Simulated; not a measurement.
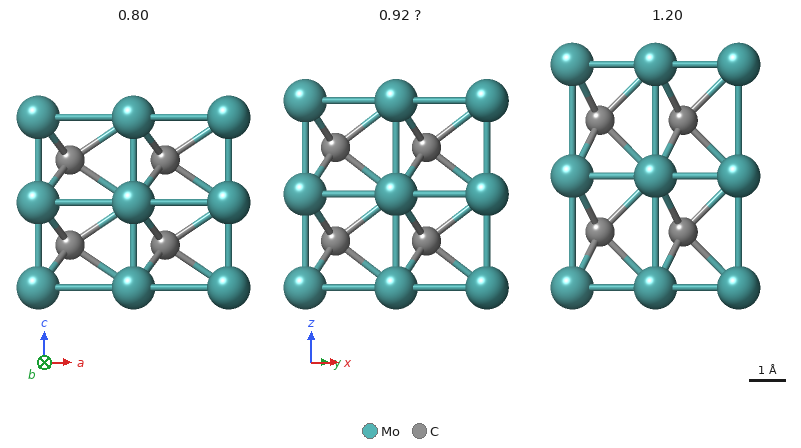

Solid MoC (P-6m2): the ratio of the cell's length along z to its lengths across, counted as 1 for the reference, is changed at fixed volume (a c/a path), with the atoms kept at their fractional coordinates. x, y and z are the Cartesian axes of the input. Style: ball-and-stick. Shown: the cell of the calculation, repeated 2 × 3 × 2 with one cell outlined, along the b axis.

Level of theory: DFT PBEsol, scalar-relativistic, plane waves, PAW. Set-up: plane-wave cutoff 420 eV; k-point mesh 21 × 21 × 18; occupations gaussian; smearing width 0.15 eV; no spin polarisation. Energies (free energies at the smearing named) are counted from the cell as listed in its source, which wasn't relaxed.

```csv
axial ratio over its reference value,E − E(ref) (meV/atom)
0.80,691
0.85,369
0.92,?
0.96,23
1.00,0
1.05,31
1.10,117
1.20,409
```

**Fill in the missing row.**

A straight line between the two neighbours gives 149 meV/atom. A cubic through the four nearest rows (0.80, 0.85, 0.96, 1.00) gives, with Lagrange weights, (−0.1400)(691) + (0.4655)(369) + (0.9545)(23) + (−0.2800)(0) = 97 meV/atom. The calculation gives 96 meV/atom, so the cubic is 1 meV/atom too high and the straight line 53 meV/atom too high, as the curve bends upwards here.

The whole profile:

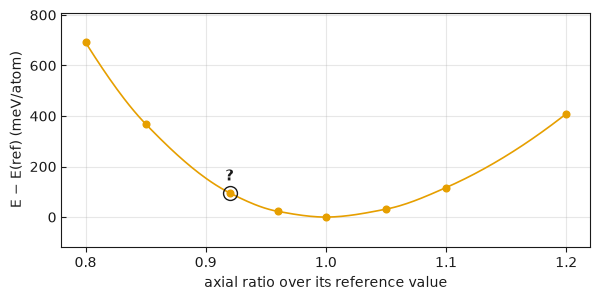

Cost: 8 of the runs behind this (PBEsol single point; inputs of 2 atoms) needed 18 to 28 s of wall time each (median 19 s), on one thread (processor not recorded). The program was a development build.
